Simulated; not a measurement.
```cif
data_structure
_symmetry_space_group_name_H-M 'P 1'
_symmetry_Int_Tables_number 1
_cell_length_a 3.2470
_cell_length_b 3.2470
_cell_length_c 3.5293
_cell_angle_alpha 90.000
_cell_angle_beta 90.000
_cell_angle_gamma 90.000
_cell_volume 37.21
loop_
_atom_site_label
_atom_site_type_symbol
_atom_site_fract_x
_atom_site_fract_y
_atom_site_fract_z
_atom_site_occupancy
Al1 Al 0.00000 0.00000 0.00000 1
Co1 Co 0.50000 0.50000 0.00000 1
Co2 Co 0.50000 0.00000 0.50000 1
Co3 Co 0.00000 0.50000 0.50000 1
```

Space group P4/mmm; a structure from a database of computed crystals, not necessarily the ambient phase; changed on purpose from its base cell (strain -0.080 along x and y, +0.000 along z, atoms carried along); computed pressure about 43 GPa in this cell; spin-polarised.

All numbers below come from DFT PBEsol, scalar-relativistic, plane waves, PAW.

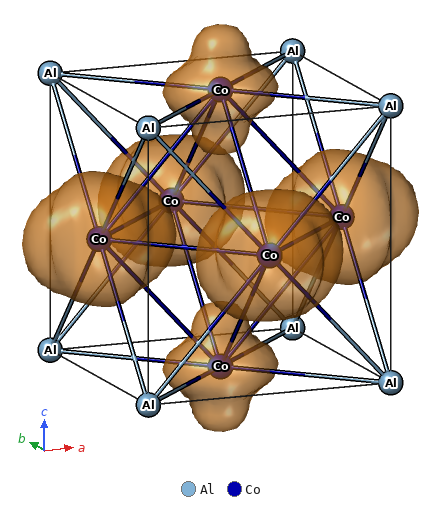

AlCo₃. Isosurface of the spin density (up minus down) at +0.02 e/Å³ (orange), seen slightly off an axis. Sticks mark near contacts.

Core electrons are frozen (PAW), and the valence fields are smoothed inside the atomic spheres.

Question: Which atoms carry the moments, and with what signs?

Answer: The largest spin moments sit on Co: +0.4 μB (×2) in one cell of 4 atoms, with smaller moments on other sites: Co (up to +0.10 μB): parallel main moments (a ferromagnetic arrangement) in this solution. The cell of the calculation (4 atoms) carries 0.9 μB of net spin moment.

Cost: the PBEsol single point behind this (4 atoms in its input) took 3 min of wall time on 2 threads of Arm Neoverse V1, with a peak memory of 1 GiB. Command: `dft run input.yaml --threads 2 --pin off --max-ram 5120MiB --backend cpu --events-out ev --progress --plain --runs-dir out`. The host was shared, so the time is rough. The program was a development build.
